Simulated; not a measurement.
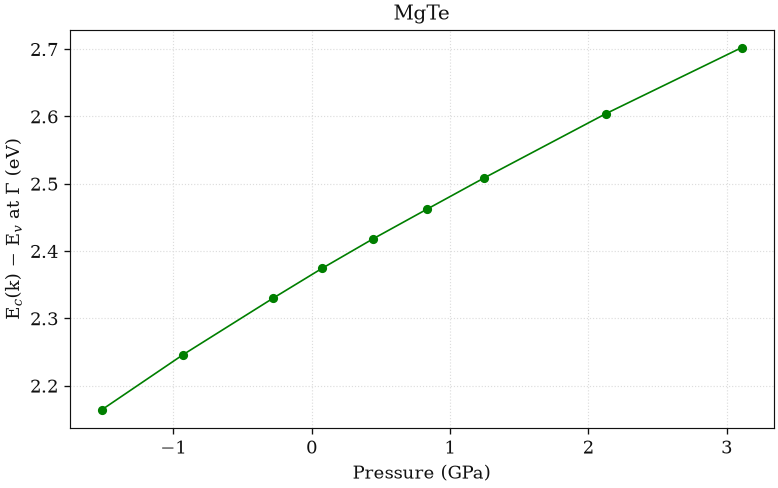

Lowest conduction level at Γ, counted from the valence-band top at Γ.

System: wurtzite MgTe, space group P6_3mc (No. 186), 4 atoms in the cell. The cell is scaled at fixed shape and fractional positions. At 33.00 Å³/atom, a = 4.540 Å, c = 7.395 Å (hexagonal axes). Level of theory: PBEsol, all-electron LAPW, no spin polarisation, no spin-orbit coupling, 10×10×6 k mesh, Fermi-Dirac smearing of 0.05 eV.

Question: How does this level move from −1.5 GPa to 3.1 GPa?

Answer: Γ rises by 0.54 eV.

Question: What is the pressure coefficient?

Answer: A straight line through the points has a slope of +116 at Γ (meV per GPa).

The values:
```csv
pressure,Γ (eV),volume (Å³/atom)
−1.5 GPa,2.16,34.98
−0.9 GPa,2.25,34.32
−0.3 GPa,2.33,33.66
0.1 GPa,2.37,33.33
0.4 GPa,2.42,33.00
0.8 GPa,2.46,32.67
1.2 GPa,2.51,32.34
2.1 GPa,2.60,31.68
3.1 GPa,2.70,31.02
```

Spin-orbit coupling is left out, which matters for Te. LDA, GGA and most meta-GGA functionals understate gaps.

Cost: 9 timed runs behind this (inputs of 4 atoms) took 61 s to 2.7 min of wall time each (median 70 s), on one thread of various Arm Neoverse and Intel Xeon processors. The hosts were shared with other jobs. The program was a development build.
